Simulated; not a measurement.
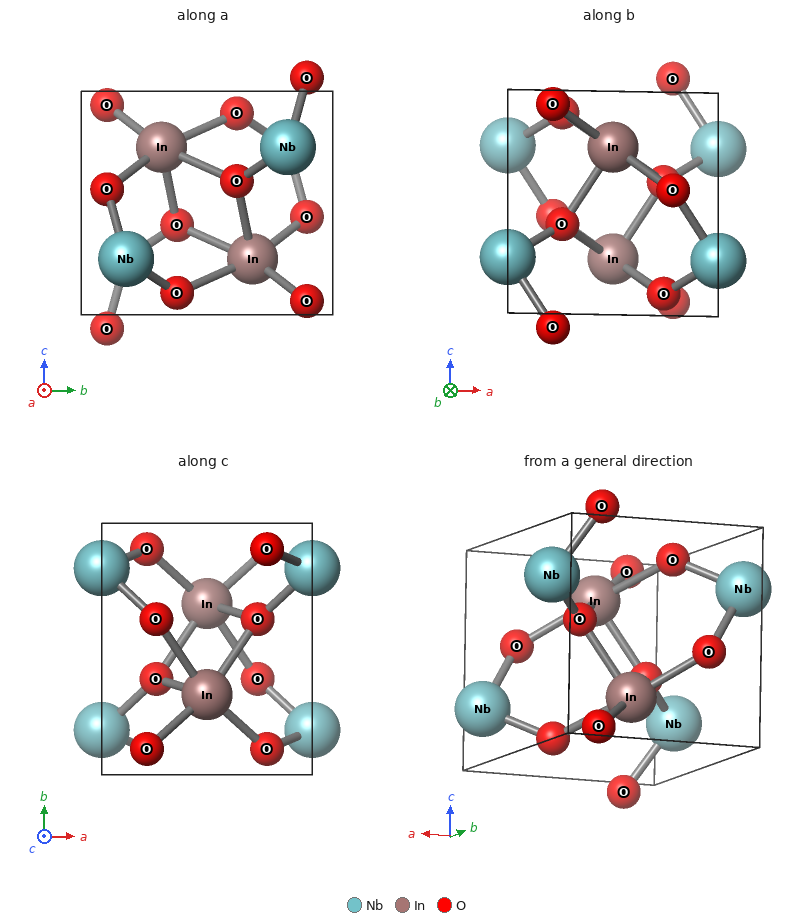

Figure: ball-and-stick view along the a axis, along the b axis, along the c axis and from a general direction. The frame is the conventional unit cell; atoms at its boundary are shown with their periodic copies.

Cell dimensions are a = 4.86 Å, b = 5.80 Å, c = 5.15 Å, α = 90.00°, β = 91.02°, γ = 90.00°.

Treated as bonds: In–O up to 2.69 Å, Nb–O up to 2.43 Å (cut-off distances).

Q: Count the atoms and give the formula.

A: NbInO4. The cell holds 2 Nb, 2 In, 8 O, counting shared atoms by their share.

Q: State the space group and its number.

A: P2/c (No. 13), with Nb on 2e, In on 2f, O on 4g and O on 4g.

Q: Is the bonded network molecular, chain-like, layered or three-dimensional?

A: The bonds build a three-dimensional framework.

Provenance: a structure listed in the Materials Project. Earlier steps of the study may have refined or changed the cell and positions. It went into a calculation with the program.

Run time: the PBE0 single point behind this (12 atoms in its input) needed 1.7 min (wall time) on one NVIDIA H100 GPU, with 2 threads of AMD EPYC 7R13 (Zen 3). The host was shared with other jobs. The program was a development build.
